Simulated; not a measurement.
# CaF2: properties at the relaxed cell, part 2 of 3

This session takes CaF2 and sets out to see whether it has a gap, which orbitals make up the states near it and how charge is shared and see how the gap depends on the level of theory.

DFT PBE, scalar-relativistic, plane waves, PAW. Steps at another level of theory say so in their titles or inputs.

## (4) The same geometry with r2SCAN

File input.yaml:

```yaml
crystal:
  lattice:
    - [0.0, 2.7552132747, 2.7552132747]
    - [2.7552132747, 0.0, 2.7552132747]
    - [2.7552132747, 2.7552132747, 0.0]
  atoms:
    - { symbol: Ca, position: [0.0, 0.0, 0.0] }
    - { symbol: F, position: [0.25, 0.25, 0.25] }
    - { symbol: F, position: [0.75, 0.75, 0.75] }
basis:
  ecutwfc: 500
kpoints:
  mp_grid: { grid: [8, 8, 8] }
  band_path:
    path:
      - [[0.0, 0.0, 0.0], [0.5, 0.0, 0.5], [0.625, 0.25, 0.625]]
      - [[0.375, 0.375, 0.75], [0.0, 0.0, 0.0], [0.5, 0.5, 0.5], [0.5, 0.25, 0.75], [0.5, 0.0, 0.5]]
    npoints: 14
hamiltonian:
  xc: r2scan
scf:
  occupations: { method: gaussian, width: 0.02 }
  n_extra_bands: 7
output:
  forces: true
  stress: true
  eigenvalues: true
  populations: true
  dos: { projected: true, de: 0.02, nscf_kmesh: { grid: [12, 12, 12] } }
  bader: true
```

The run is started by

```bash
dft run input.yaml --threads 1 --pin off --max-ram 2560MiB --backend cpu --events-out ev --progress --plain --runs-dir out
```

Log:

```text
Warning: RAYON_NUM_THREADS=1 ignored (pool sized by the plan → 1); use --threads N
scf.n_extra_bands = 7 over 12 filled bands (N_el = 24.0): the run solves 19 bands
Engine: dft, aarch64-unknown-linux-gnu
Pseudopotentials: kind: paw
Pseudopotential: Ca, paw, valence charge 10, recommended cutoff 500 eV (meta_gga), Ca.paw
Pseudopotential: F, paw, valence charge 7, recommended cutoff 500 eV (meta_gga), F.paw
Functional definition: r2SCAN
  parameter k0 = 0.174
  parameter k1 = 0.065
  parameter a1 = 4.9479
  exchange = r2scan_x(k0 = k0, k1 = k1, a1 = a1)
  correlation = r2scan_c
Crystal: 3 atoms, lattice volume = 41.831 Å³
Basis set: ecut = 500 eV, 1067 PW (Γ), exchange–correlation on 120×120×120 points (64 copies of the dense FFT grid, shifted against one another)
Bands: 19, of which v1, the nominal top of the filled ones, is band 12 counted from 1 (11 counted from 0)
Symmetry: 48 space group operations
Space group: Fm-3m (ITA 225), of the structure as read, at distance tolerance 3.5e-5 Å
k-points: 29 of 512
Non-local potential: Ca, projectors of the file, l = 0: 3, l = 1: 2, l = 2: 2
Non-local potential: F, projectors of the file, l = 0: 2, l = 1: 2, l = 2: 1
PAW form: soft (Blöchl's): semilocal exchange-correlation on the pseudo side does not see the compensation charge
PAW frozen core: Ca, regenerated for the run's functional (the file was generated under x = pbe(κ = 0.804, μ = 0.2195149727645171), c = pbe(β = 0.06672455060314922))
PAW frozen core: F, regenerated for the run's functional (the file was generated under x = pbe(κ = 0.804, μ = 0.2195149727645171), c = pbe(β = 0.06672455060314922))
PAW one-centre angular grid: Ca, 302 points (default); XC on 160 Gauss nodes
PAW one-centre angular grid: F, 302 points (default); XC on 160 Gauss nodes
Initial density: superposition of atomic densities (neutral atoms: chi_scale 0, normalization atom), corrected by the library's trained network
Initial wavefunctions: pseudopotential atomic-orbital guess
Functional: x = r2scan, c = r2scan; τ floored in thin density (d = 2e-4 eV/Å³)
SCF iter   1: F=—  HF=-3448.035248 eV  |F-HF|=—  |Δ(HF+E_count)|=         —  Δρ=1.03e-2  dr2=4.37e-2  dr2_τ=6.76e-2  ethr=1.77e-3  ⟨swp⟩=6.7  Hψ=3332  notcnv=0
preconditioner: auto → none  [insulator: Δε(μ)=8.084 eV  Ē_g=20.970 eV  σ=0.020 eV  W_gap=1.00  n_scr=14 (ndim 8)  ℏωp=26.9 eV  f_vac=0.117  D(μ)=0.00/eV (n_scr^D=0)  ε∞_Penn≈2.6]
SCF iter   2: F=—  HF=-3448.105021 eV  |F-HF|=—  |Δ(HF+E_count)|=   6.98e-2  Δρ=6.96e-3  dr2=7.22e-3  dr2_τ=1.87e-3  ethr=1.82e-4  ⟨swp⟩=3.0  Hψ=1353  notcnv=0  defer=34
SCF iter   3: F=—  HF=-3448.103160 eV  |F-HF|=—  |Δ(HF+E_count)|=   1.86e-3  Δρ=1.88e-3  dr2=4.95e-4  dr2_τ=1.19e-4  ethr=3.01e-5  ⟨swp⟩=2.2  Hψ=960  notcnv=0  defer=34
SCF iter   4: F=—  HF=-3448.103112 eV  |F-HF|=—  |Δ(HF+E_count)|=   4.79e-5  Δρ=3.43e-4  dr2=1.88e-5  dr2_τ=6.29e-6  ethr=2.06e-6  ⟨swp⟩=2.2  Hψ=676  notcnv=0  defer=34
SCF iter   5: F=—  HF=-3448.103116 eV  |F-HF|=—  |Δ(HF+E_count)|=   3.90e-6  Δρ=2.71e-5  dr2=9.11e-8  dr2_τ=2.89e-8  ethr=7.82e-8  ⟨swp⟩=2.1  Hψ=716  notcnv=0  defer=34
SCF iter   6: F=-3448.103116 eV  HF=-3448.103116 eV  |F-HF|=4.14e-9  |Δ(HF+E_count)|=   1.06e-7  Δρ=4.05e-6  dr2=4.83e-9  dr2_τ=9.99e-10  ethr=3.80e-10  ⟨swp⟩=7.0  Hψ=2448  notcnv=0
SCF 1 converged in 6 iterations: F = -3448.103116 eV  dr2 = 4.83e-9
NSCF: frozen V_eff on 86 k-points
NSCF: frozen V_eff on 72 k-points
SCF converged after 6 iterations
Free energy (F): -3448.103116 eV
Harris-Foulkes:  -3448.103116 eV  (|F-HF|=4.14e-9)
Internal energy: -3448.103116 eV  (E = F + TS)
E sigma→0 (E₀):  -3448.103116 eV
Fermi energy:    6.397630 eV
--- Per-component energies (eV) ---
  E_band       = -215.785908
  E_kinetic    = 695.674248
  E_local      = -1811.931646  (includes V_loc(G=0)·N_el)
  E_nonlocal   = 208.214146
  E_hartree    = 646.141340
  E_xc         = -297.134559
  E_vxc        = -429.108402  (∫ρ·V_xc dr)
  E_paw        = -1269.749683  (= ΣΔE_a)
  E_vpaw       = -199.931749  (= ΣTr[D̂ρ^β])
  E_aug_tail   = 0.002341  (compensation charges beyond the density's cutoff)
  E_vtau       = 29.012157  (kinetic-family band-sum trace: ∫τ·v_τ [+ j·A + Jᵃ·Aᵃ] dr)
  E_ewald      = -1619.035855
  E_core_change = -0.283448  (= ΣΔE_core)
  E_smearing   = -0.000000  (= −TS)
  E_closure    = -0.000000  (closes the sum)
  Σ components = -3448.103116   (vs F -3448.103116, Δ=0.00e0)
--- Forces (eV/Å), atoms counted from 1 ---
  atom   1  Ca    -0.00000000     0.00000000    -0.00000000
  atom   2  F     -0.00000000     0.00000000     0.00000000
  atom   3  F     -0.00000000     0.00000000     0.00000000
  max |Σ_I F_I| component: 1.27e-17 eV/Å
--- Stress (GPa, compression-positive) ---
       -3.201115      -0.000000       0.000000
        0.000000      -3.201115      -0.000000
        0.000000       0.000000      -3.201115
  P = ⅓ Tr σ = -3.2011 GPa (-32.011 kbar)
--- Band table (eV; the first three rows and the last of 29) ---
  k-point 0: bands = ["-34.8837", "-18.5007", "-17.7927", "-14.9430", "-14.9430", "-14.9430", "0.4841", "0.4841", "0.4841", "2.2432", "2.2432", "2.2432", "10.2979", "12.3820", "12.3820", "14.4484", "14.4484", "14.4484", "20.1198"]
  k-point 1: bands = ["-34.8795", "-18.5258", "-17.8275", "-14.9484", "-14.9484", "-14.8919", "0.5507", "0.5507", "0.6012", "2.0748", "2.1756", "2.1756", "10.6874", "12.4076", "12.4076", "14.3033", "14.4110", "14.4110", "19.3831"]
  k-point 2: bands = ["-34.8694", "-18.5631", "-17.9389", "-14.9614", "-14.9614", "-14.7619", "0.7267", "0.7267", "0.8782", "1.7176", "2.0014", "2.0014", "11.5844", "12.4701", "12.4701", "14.0586", "14.3208", "14.3208", "18.1038"]
  k-point 28: bands = ["-34.8456", "-18.4276", "-18.4276", "-15.0363", "-14.6914", "-14.6914", "0.3246", "0.4277", "1.4853", "1.4853", "2.2432", "2.4080", "11.4938", "12.9183", "13.1914", "13.1914", "14.1348", "17.3268", "18.8677"]
--- Löwdin populations: 3 sites ---
  site symbol       q [e]
     0     Ca      8.2464
     1      F      7.7845
     2      F      7.7845
  spilling = 0.007688 (of n_electrons = 24.000000)
--- Bader charges: 3 sites ---
  site symbol  charge [e]  shift [e]
     0     Ca      1.7037     0.0004
     1      F     -0.8518     0.0002
     2      F     -0.8518     0.0002
  estimated error of the sums over rays = 1.5e-4 e
```

It took 16 s on 1 thread of Arm Neoverse V2, shared host; peak memory 0.4 GiB.

By site:

```csv
atom,Löwdin electrons,Bader charge (e),Bader volume (Å³)
Ca1,8.25,+1.70,11.6
F2,7.78,-0.85,15.1
F3,7.78,-0.85,15.1
```

The Löwdin counts miss 0.18 of the 24 electrons, which the atomic orbitals do not span, so they are no charges.

bands.tsv at the labelled points (eV, zero at the valence-band top; the bands nearest the gap):

```
point  band 9  band 10  band 11  band 12  band 13  band 14  band 15  band 16
    Γ   -2.01    -0.25    -0.25    -0.25     7.80     9.88     9.88    11.95
    X   -1.62    -0.34    -0.34     0.00     8.68    10.29    10.76    11.62
    U   -1.47    -0.60    -0.43    -0.09     8.94    10.47    10.48    11.09
    K   -1.47    -0.60    -0.43    -0.09     8.94    10.47    10.48    11.09
    Γ   -2.01    -0.25    -0.25    -0.25     7.80     9.88     9.88    11.95
    L   -1.24    -1.21    -0.82    -0.82    10.06    10.06    10.49    11.10
    W   -1.01    -1.01    -0.25    -0.09     9.00    10.42    10.69    10.69
    X   -1.62    -0.34    -0.34     0.00     8.68    10.29    10.76    11.62
```

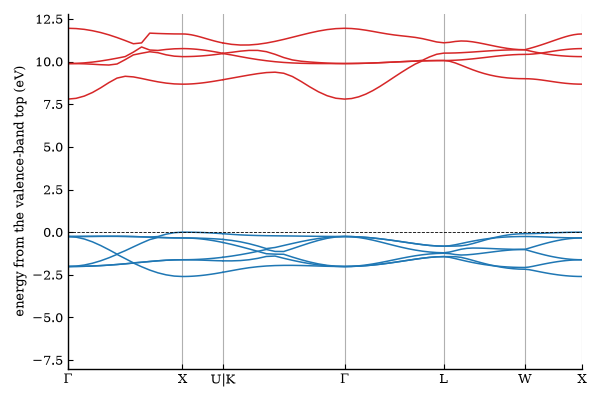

Bands along the path; filled bands blue, empty bands red. Deeper bands lie below the window drawn.

Counts of states by energy window (eV from the valence-band top), total and by projection:

```csv
from,to,total,F 2p
-2,-1,5.56,5.35
-1,0,5.52,5.42
0,1,0.01,0.01
1,2,0.00,0.00
2,3,0.00,0.00
3,4,0.00,0.00
4,5,0.00,0.00
5,6,0.00,0.00
6,7,0.00,0.00
7,8,0.00,0.00
8,9,0.51,0.02
9,10,1.85,0.04
10,11,4.09,0.03
```

A further 13 or so states lie below the table's range.

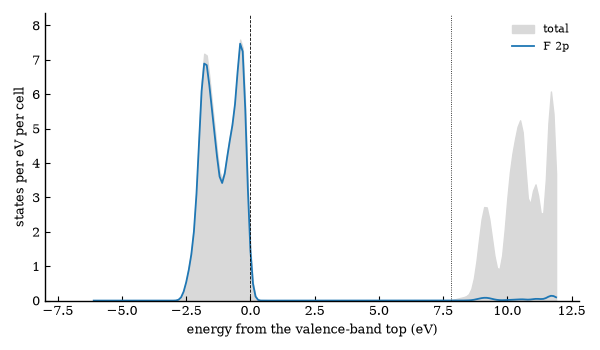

Total and projected density of states, smoothed over about 0.40 eV. The dotted line marks the lowest empty level found on the path.

## (5) Band edges anywhere in the zone (r2SCAN)

File input.yaml:

```yaml
crystal:
  lattice:
    - [0.0, 2.7552132747, 2.7552132747]
    - [2.7552132747, 0.0, 2.7552132747]
    - [2.7552132747, 2.7552132747, 0.0]
  atoms:
    - { symbol: Ca, position: [0.0, 0.0, 0.0] }
    - { symbol: F, position: [0.25, 0.25, 0.25] }
    - { symbol: F, position: [0.75, 0.75, 0.75] }
basis:
  ecutwfc: 500
kpoints:
  mp_grid: { grid: [8, 8, 8] }
  band_path: { path: [VBM, CBM], npoints: 2 }
hamiltonian:
  xc: r2scan
scf:
  occupations: { method: gaussian, width: 0.02 }
output:
  forces: false
  stress: false
  eigenvalues: true
checkpoint:
  read: start.run
  write: ck
  compress: false
  write_wavefunctions: false
  write_every: 100000
```

The run is started by

```bash
dft run input.yaml --threads 1 --pin off --max-ram 2560MiB --backend cpu --events-out ev --progress --plain --runs-dir out
```

Log, shortened:

```text
[...]
SCF converged after 2 iterations
Free energy (F): -3448.103116 eV
[...]
E sigma→0 (E₀):  -3448.103116 eV
Fermi energy:    6.397645 eV
[...]
--- Band table (eV; the first three rows and the last of 29) ---
  k-point 0: bands = ["-34.8838", "-18.5007", "-17.7926", "-14.9431", "-14.9431", "-14.9431", "0.4841", "0.4841", "0.4841", "2.2432", "2.2432", "2.2432", "10.2979", "12.3819", "12.3819", "14.4484"]
[...]
```

Run time: 4.3 s. Hardware: 1 thread of Arm Neoverse V2, shared host; peak memory 0.35 GiB.

start.run is the saved state of the run that this one goes on from.

## (6) Levels beside the edges (r2SCAN)

Changes to input.yaml since step 5:

```diff
@@ -13,3 +13,2 @@
   mp_grid: { grid: [8, 8, 8] }
-  band_path: { path: [VBM, CBM], npoints: 2 }
 hamiltonian:
@@ -22,2 +21,35 @@
   eigenvalues: true
+  eigenstates:
+    kpoints:
+      - [0.0, 0.5, 0.5]
+      - [0.0, 0.508770116, 0.508770116]
+      - [0.0, 0.491229884, 0.491229884]
+      - [0.008770116, 0.5, 0.508770116]
+      - [-0.008770116, 0.5, 0.491229884]
+      - [0.008770116, 0.508770116, 0.5]
+      - [-0.008770116, 0.491229884, 0.5]
+      - [0.006201409, 0.506201409, 0.512402817]
+      - [-0.006201409, 0.493798591, 0.487597183]
+      - [0.006201409, 0.512402817, 0.506201409]
+      - [-0.006201409, 0.487597183, 0.493798591]
+      - [0.012402817, 0.506201409, 0.506201409]
+      - [-0.012402817, 0.493798591, 0.493798591]
+      - [0.010126858, 0.510126858, 0.510126858]
+      - [-0.010126858, 0.489873142, 0.489873142]
+      - [0.0, 0.0, 0.0]
+      - [0.0, 0.008770116, 0.008770116]
+      - [0.0, -0.008770116, -0.008770116]
+      - [0.008770116, 0.0, 0.008770116]
+      - [-0.008770116, 0.0, -0.008770116]
+      - [0.008770116, 0.008770116, 0.0]
+      - [-0.008770116, -0.008770116, 0.0]
+      - [0.006201409, 0.006201409, 0.012402817]
+      - [-0.006201409, -0.006201409, -0.012402817]
+      - [0.006201409, 0.012402817, 0.006201409]
+      - [-0.006201409, -0.012402817, -0.006201409]
+      - [0.012402817, 0.006201409, 0.006201409]
+      - [-0.012402817, -0.006201409, -0.006201409]
+      - [0.010126858, 0.010126858, 0.010126858]
+      - [-0.010126858, -0.010126858, -0.010126858]
+    e_range: [-9.300628, 9.300628]
 checkpoint:
```

The run is started by

```bash
dft run input.yaml --threads 1 --pin off --max-ram 2560MiB --backend cpu --events-out ev --progress --plain --runs-dir out
```

Log, shortened:

```text
[...]
NSCF: frozen V_eff on 30 k-points
SCF converged after 2 iterations
Free energy (F): -3448.103116 eV
[...]
E sigma→0 (E₀):  -3448.103116 eV
Fermi energy:    6.397645 eV
[...]
--- Band table (eV; the first three rows and the last of 29) ---
  k-point 0: bands = ["-34.8838", "-18.5007", "-17.7926", "-14.9431", "-14.9431", "-14.9431", "0.4841", "0.4841", "0.4841", "2.2432", "2.2432", "2.2432", "10.2979", "12.3819", "12.3819", "14.4484"]
[...]
```

Wall time 3.2 s (1 thread of Arm Neoverse V2, shared host); peak memory 0.35 GiB.

The search puts the valence top at k = (0.000, 0.500, 0.500) and the conduction bottom at (0.000, 0.000, 0.000), 7.80 eV apart.

Curvature masses (electron masses; step 0.02 1/Å; n/a where the band is flat or the point is no extremum):

```csv
carrier,band,x,y,z,[110],[101],[011],[111]
hole,12,0.84,7.36,7.36,1.50,1.50,7.40,2.04
electron,13,0.56,0.56,0.56,0.56,0.56,0.56,0.56
```

(Part 2 of 3 ends here.)
